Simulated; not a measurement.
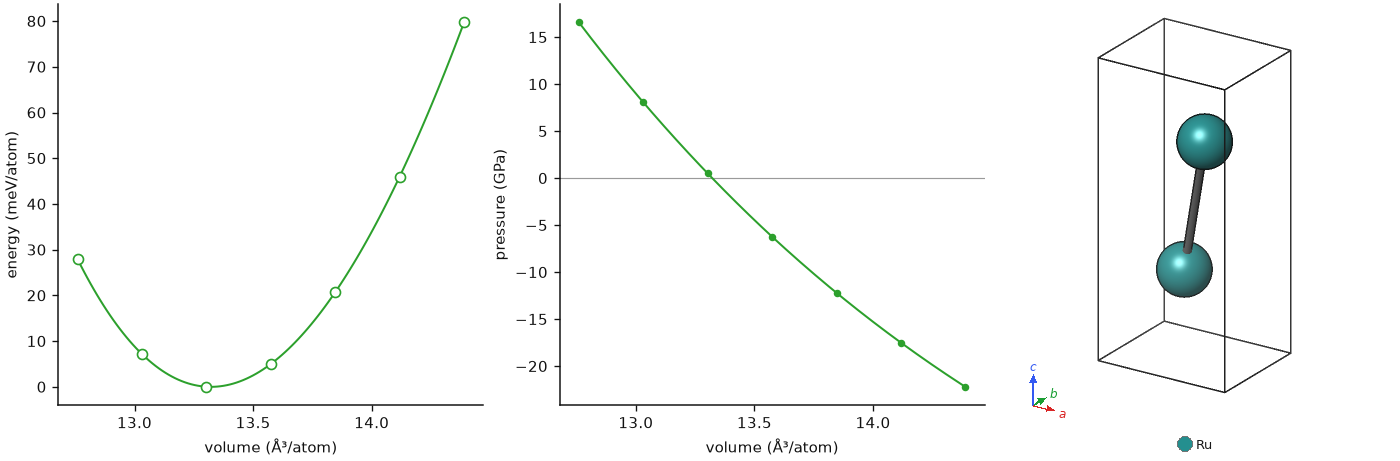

The figure shows the energy and pressure against volume for Ru, space group P6_3/mmc (No. 194). The conventional cell is drawn beside the plot.

Structure:
```xyz
2
Lattice="2.7058 0.0000 0.0000 -1.3529 2.3433 0.0000 0.0000 0.0000 4.2819" Properties=species:S:1:pos:R:3 pbc="T T T"
Ru    1.3529    0.7811    3.2114
Ru    0.0000    1.5622    1.0705
```

Method: all-electron LAPW DFT, no spin polarisation; energies at scaled volumes of the given cell, shape and fractions fixed, counted from the fit's minimum, third-order Birch-Murnaghan fit. Level: PBEsol.

| setting | value |
| --- | --- |
| k mesh | 11×11×6 |
| occupations | Fermi–Dirac |
| smearing width | 0.05 eV |
| potentials | all electron LAPW, scalar relativistic |
| program settings | basis error eV/atom 0.001 |

What equilibrium volume and bulk modulus follow from the curve?

A third-order Birch–Murnaghan fit gives V0 = 13.32 Å³/atom, B0 = 347 GPa and B′ = 4.8.

What does the pressure do across the range?

It falls from 16.57 GPa at volume 12.76 Å³/atom to −22.20 GPa at 14.39 Å³/atom, and changes sign near 13.32 Å³/atom.

Keep in mind: the atomic fractions, and in a volume scan the shape, are frozen while scaling, which makes layered, chain and framework solids too stiff.

Time and hardware: the PBEsol equation of state behind this (2 atoms in its input) took 76 s (wall time) on one thread of Intel Xeon Platinum 8559C (Emerald Rapids). The host was shared with other jobs. The program was a development build.
